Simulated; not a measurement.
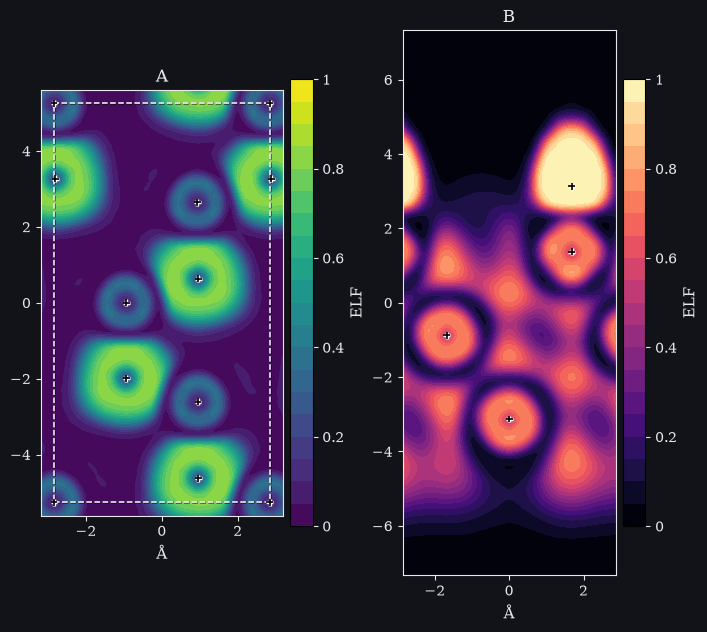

The electron localisation function of 2 systems, each on a plane through atoms (crosses mark nuclei in the plane).

These are results of an electronic-structure code, DFT PBE, scalar-relativistic, plane waves, PAW, not measurements.

System 1: MgO, the (010) plane of the conventional cell. Space group Cm; a structure from a database of computed crystals, not necessarily the ambient phase; changed on purpose from its base cell (mode 20 frozen in at +0.033 Å, equal normal strain along x, y and z +0.0000); not relaxed (largest force 0.4 eV/Å); PAW files of the earlier set (soft_1).

```
Mg O
1.0
     0.00000    5.68204    0.00000
    -3.28053    0.00000    0.00000
     0.00000    0.00000   10.51390
Mg O
8 8
Direct
  0.33233 0.00000 0.96949
  0.83233 0.50000 0.96949
  0.00002 0.00000 0.22082
  0.50002 0.50000 0.22082
  0.49624 0.50000 0.72082
  0.99624 0.00000 0.72082
  0.16640 0.50000 0.46949
  0.66640 0.00000 0.46949
  0.33914 0.00000 0.78004
  0.83914 0.50000 0.78004
  0.00059 0.00000 0.52964
  0.50059 0.50000 0.52964
  0.00131 0.00000 0.02964
  0.50131 0.50000 0.02964
  0.16656 0.50000 0.28004
  0.66656 0.00000 0.28004
```

System 2: Ti3H (slab), the (110) plane of the calculation cell, a cut from vacuum to vacuum. Relaxed with some atoms or directions held in place (force components of up to 0.9 eV/Å remain); computed without spin polarisation; PAW files of the earlier set (soft_1).

Match each panel to its system.

Panel A is system 1, MgO: the plane holds Mg and O. Mg–O (1.99 Å): the ELF peaks at about 0.85 in the valence shell of O, 0.7 Å from its nucleus, and is about 0.40 at the midpoint (a largely ionic contact). Panel B is system 2, Ti3H: the plane holds Ti and H. Ti–H (1.76 Å): the ELF climbs to about 1 towards the hydrogen.

Wall time of the runs: PBE single point (8 atoms), 28 s on 2 threads; PBE relaxation (4 atoms), 37 s on one thread. They ran on Arm Neoverse N1. Launch command of the longer: `dft run input.yaml --threads 1 --pin off --max-ram 3072MiB --backend cpu --events-out ev --progress --plain --runs-dir out`. This isn't a like-for-like benchmark. The hosts were shared with other jobs. The program was a development build.
